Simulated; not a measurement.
**Single-point calculation, with input and output: MoTe2 (part 2 of 2)**

The same run, continued: MoTe2 (slab, 3 atoms in the cell); DFT HSE06, spin-orbit coupling, plane waves, PAW; cutoff 420 eV, 6×6×1 k-mesh, fixed occupations. The structure derives from an entry of the Crystallography Open Database.

Geometry of the input (Å; fractional positions):
```
3.5038  0.0000  0.0000
-1.7519  3.0344  0.0000
0.0000  0.0000  33.2703
Te 0.3333  0.6667  0.4454
Mo 0.6667  0.3333  0.5000
Te 0.3333  0.6667  0.5546
```

```
hybrid outer 2: dexx = +1.045e-6 eV, tail = 9.86e-8 eV, Δε = 1.75e-3 eV (about 1.20e-4 eV left of the loop's levels)
NSCF: frozen V_eff on 3 k-points
WARN: The output density's exchange-correlation potential varies sharply where the density is thin. Do not read a vacuum level from v_tot or v_xc, or from such a field of the output density. On a cell that repeats whose density bears no net charge and no dipole along the vacuum's axis use v_es (v_loc + v_h of the components); under efield.dipole_correction with no amplitude use v_es + v_field, which holds any external_charges[].barrier, or the levels of the report's work_function block, which leave it out; under a non-zero efield.amplitude the vacuum is tilted and has no level; on a cell that repeats and bears such a dipole with no correction it is tilted too, and efield.dipole_correction with no amplitude gives each side of its ramp a level where efield: is served; in a cell that repeats whose density bears a net charge (total_charge, or a fill off its count) it is curved and has none; of a slab under crystal.periodic whose density bears no net charge use v_es, which has a level on each side, short of where the two are joined; of another it falls or rises all the way out and has none; of a slab beside external_charges read slab_vacuum_level instead, which it has where they leave it neutral. The grid or the basis barely resolves most such structure, and the values can differ between equally converged runs; as a rule a tighter scf.convergence.dr2_threshold does not remove it. Where the density itself ripples (under the LDA too) a higher basis.ecutwfc lessens it. The files hold the spikes' plane waves up to the density's cutoff. Files: v_tot_of_output_density and the like, and their columns of v_z.tsv (output.write_potential); v_xc_of_output_density and the like, and their columns of v_comp_z.tsv (output.write_potential_components). Measured: with its Gaussian average of σ = 0.25 Å subtracted twice, the exchange-correlation potential is over 0.1 eV at 881 of the grid points where the equally averaged density (valence and model cores) is under 1e-3 e/Å³, and 0.553 eV at the most among them, at an averaged density of 6.3e-5 e/Å³. The input density's (outcome.potential() and, of a run that writes arrays, v_tot and v_xc) is over 0.1 eV, so measured, at 881 points of its own thin density, 0.553 eV at the most. See output.write_potential in the manual, Limitations
hybrid SCF converged: 2 outer / 11 inner (+6 warm-up), last move |dexx| = 1.05e-6 eV, tail = 9.86e-8 eV
Magnetization: |M| = 0.0000 μB,  M = (+0.0000, +0.0000, +0.0000) μB
Absolute magnetization: 0.0000 μB (∫|m|)
  site 0: m = (+0.0000, +0.0000, +0.0000) μB, |m| = 0.0000 μB  (R = 1.12 Å)
  site 1: m = (+0.0000, +0.0000, +0.0000) μB, |m| = 0.0000 μB  (R = 1.12 Å)
  site 2: m = (+0.0000, +0.0000, +0.0000) μB, |m| = 0.0000 μB  (R = 1.12 Å)
Free energy (F): -18922.353442 eV
Frozen-core exchange: fock
Harris-Foulkes:  -18922.353442 eV  (|F-HF|=1.61e-8)
Internal energy: -18922.353442 eV  (E = F + TS)
E sigma→0 (E₀):  -18922.353442 eV
Fermi energy:    -4.966090 eV
--- Per-component energies (eV) ---
  E_band       = -1457.276411
  E_kinetic    = 802.696491
  E_local      = -119804.981443  (includes V_loc(G=0)·N_el)
  E_nonlocal   = -480.402120
  E_hartree    = 59731.408239
  E_xc         = -348.009736
  E_vxc        = -350.270609  (∫ρ·V_xc dr)
  E_exx        = -132.314783  (= α·E_x^exact, valence–valence)
  E_paw        = -12484.990682  (= ΣΔE_a)
  E_vpaw       = -822.496433  (= ΣTr[D̂ρ^β])
  E_aug_tail   = -0.000322  (compensation charges beyond the density's cutoff)
  E_ewald      = 53795.022907
  E_core_change = -0.781993  (= ΣΔE_core)
  E_smearing   = -0.000000  (= −TS)
  E_closure    = -0.000000  (closes the sum)
  Σ components = -18922.353442   (vs F -18922.353442, Δ=-7.28e-12)
--- Band table (eV; the first three rows and the last of 7) ---
  k-point 0: bands = ["-69.8216", "-69.8216", "-45.0283", "-45.0283", "-45.0242", "-45.0242", "-44.9643", "-44.9643", "-44.9521", "-44.9521", "-44.2641", "-44.2641", "-43.5465", "-43.5465", "-43.5340", "-43.5340", "-43.4950", "-43.4950", "-43.4800", "-43.4800", "-43.4553", "-43.4553", "-43.4428", "-43.4428", "-41.7261", "-41.7261", "-41.5804", "-41.5804", "-19.1725", "-19.1725", "-18.1164", "-18.1164", "-10.8671", "-10.8671", "-7.4889", "-7.4889", "-7.0728", "-7.0728", "-6.9301", "-6.9301", "-6.3434", "-6.3434", "-5.9476", "-5.9476", "-5.7309", "-5.7309", "-1.7255", "-1.7255", "-1.3574", "-1.3574", "-0.9960", "-0.9960", "-0.6973", "-0.6973", "-0.5315", "-0.5315", "-0.3229", "-0.3229"]
  k-point 1: bands = ["-69.8182", "-69.8182", "-45.0261", "-45.0261", "-45.0236", "-45.0236", "-44.9621", "-44.9621", "-44.9535", "-44.9535", "-44.2852", "-44.2852", "-43.5463", "-43.5463", "-43.5326", "-43.5326", "-43.4924", "-43.4924", "-43.4771", "-43.4771", "-43.4534", "-43.4534", "-43.4377", "-43.4377", "-41.7266", "-41.7266", "-41.6107", "-41.6107", "-18.7382", "-18.7382", "-17.8145", "-17.8145", "-10.4132", "-10.4132", "-8.0855", "-8.0855", "-7.8242", "-7.8242", "-6.7415", "-6.7415", "-6.6669", "-6.6669", "-6.1390", "-6.1390", "-5.8278", "-5.8278", "-2.6564", "-2.6564", "-2.3728", "-2.3728", "-1.7858", "-1.7858", "-1.0319", "-1.0319", "-0.0402", "-0.0402", "0.1430", "0.1430"]
  k-point 2: bands = ["-69.8115", "-69.8115", "-45.0234", "-45.0234", "-45.0213", "-45.0213", "-44.9585", "-44.9585", "-44.9546", "-44.9546", "-44.3273", "-44.3273", "-43.5420", "-43.5420", "-43.5299", "-43.5299", "-43.4932", "-43.4932", "-43.4706", "-43.4706", "-43.4505", "-43.4505", "-43.4270", "-43.4270", "-41.7420", "-41.7420", "-41.6543", "-41.6543", "-17.6272", "-17.6272", "-17.0551", "-17.0551", "-10.2428", "-10.2428", "-9.4400", "-9.4400", "-9.1220", "-9.1220", "-7.4428", "-7.4428", "-6.9821", "-6.9821", "-6.3214", "-6.3214", "-5.8306", "-5.8306", "-3.1788", "-3.1788", "-2.8607", "-2.8607", "-1.8522", "-1.8522", "-0.7787", "-0.7787", "1.0019", "1.0019", "1.3567", "1.3567"]
  k-point 6: bands = ["-69.8065", "-69.8065", "-45.0304", "-45.0212", "-45.0146", "-45.0135", "-44.9658", "-44.9588", "-44.9523", "-44.9473", "-44.3669", "-44.3476", "-43.5327", "-43.5318", "-43.5312", "-43.5306", "-43.5060", "-43.4837", "-43.4827", "-43.4567", "-43.4532", "-43.4424", "-43.4245", "-43.4145", "-41.7375", "-41.7237", "-41.7113", "-41.7060", "-16.4696", "-16.4321", "-16.2595", "-16.2553", "-10.5292", "-10.4032", "-10.1747", "-10.0105", "-9.6840", "-9.3267", "-9.0013", "-8.4992", "-8.3564", "-8.3435", "-7.2858", "-7.2490", "-5.2991", "-4.9661", "-3.5500", "-3.4811", "-2.8400", "-2.7685", "-2.0270", "-1.8092", "-0.2414", "-0.1562", "0.6203", "0.6736", "0.6740", "0.7205"]
  the weakly bound empty levels are not read free of the cell's end (exact_exchange)
```

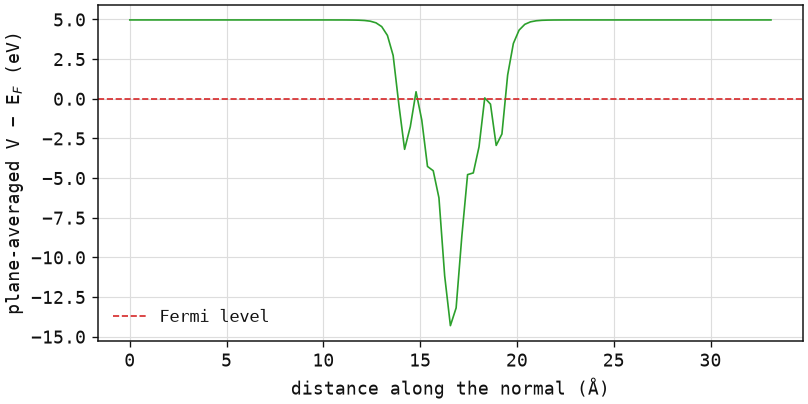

**Figure 1.** Plane average of the electrostatic potential energy of an electron across the cell, from the Fermi level. The vacuum level lies 4.97 eV above the Fermi level.

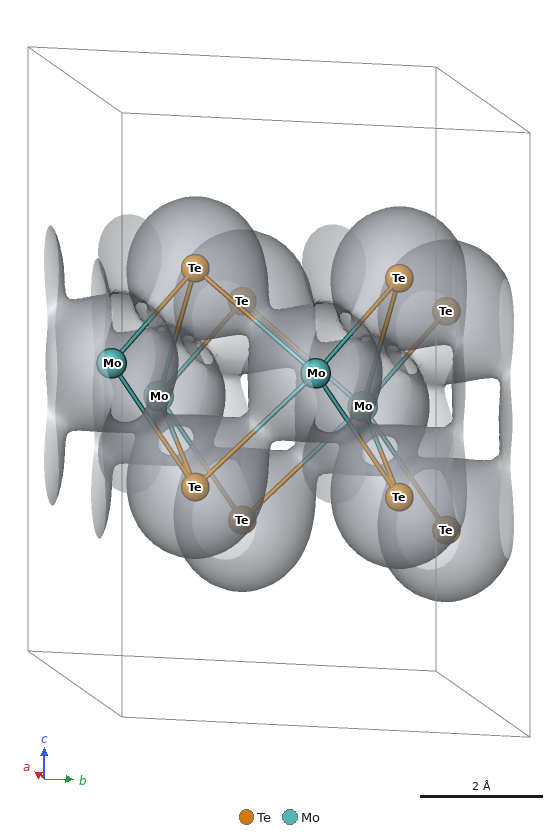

**Figure 2.** Isosurface of the valence pseudo-density at 0.4 e/Å³ (grey), seen at an oblique angle. Sticks mark near contacts. At this value the density is joined into sheets; it holds about 80 % of the electrons treated as valence (semicore included). On the grid the lowest density along these lines, outside the cores, is 0.46 e/Å³ (Te–Mo, 2.72 Å). The fields are those of the smooth PAW valence density.

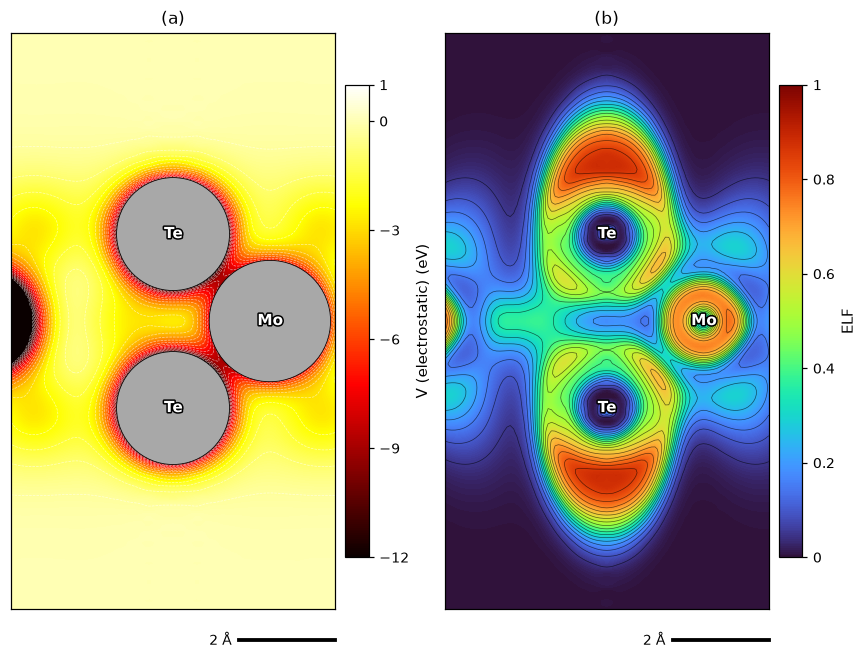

**Figure 3.** (a) electrostatic potential (local pseudopotential plus Hartree) felt by an electron; (b) ELF on the (110) plane of the calculation cell, a cut from vacuum to vacuum. Grey discs, where drawn, cover atomic cores. The plane passes through Te and Mo nuclei. Te–Mo (2.72 Å): the ELF is about 0.60 at the midpoint. The strong features right at Mo lie inside the PAW spheres (semicore, d or f shells) and say nothing about bonding.

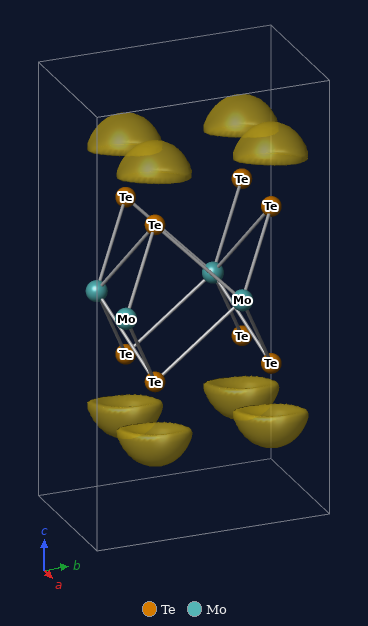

**Figure 4.** Isosurface of the ELF at 0.8 (yellow), seen slightly off an axis. Only the valence region is drawn (cores and ρ < 0.01 e/Å³ removed). Sticks mark near contacts. Counts are for one cell; the picture repeats the cell along the surface.  Values along some short contacts: Te–Mo (2.72 Å): the ELF is about 0.60 at the midpoint.

Summary:

- outcome: converged
- electrons treated: 46
- free energy: −18922.3534 eV
- vacuum level above the Fermi level, top face: 4.97 eV
- vacuum level above the Fermi level, bottom face: 4.97 eV
- Fermi energy: −4.966 eV
- gap on the k-point mesh: 1.42 eV
- gap on the band path: 1.42 eV
- net moment of the cell: 0.00 μB
- integrated absolute moment: 0.00 μB
- vacuum level above the Fermi level (upper face): 4.97 eV
- wall time: 10 min (CPU time 39 min)
- peak memory: 8.8 GiB

Notes:

The program warns: the exchange-correlation potential is rough where the density is thin.

Hardware used: 4 threads of Arm Neoverse V1. The host was shared with other jobs. The program was a development build.
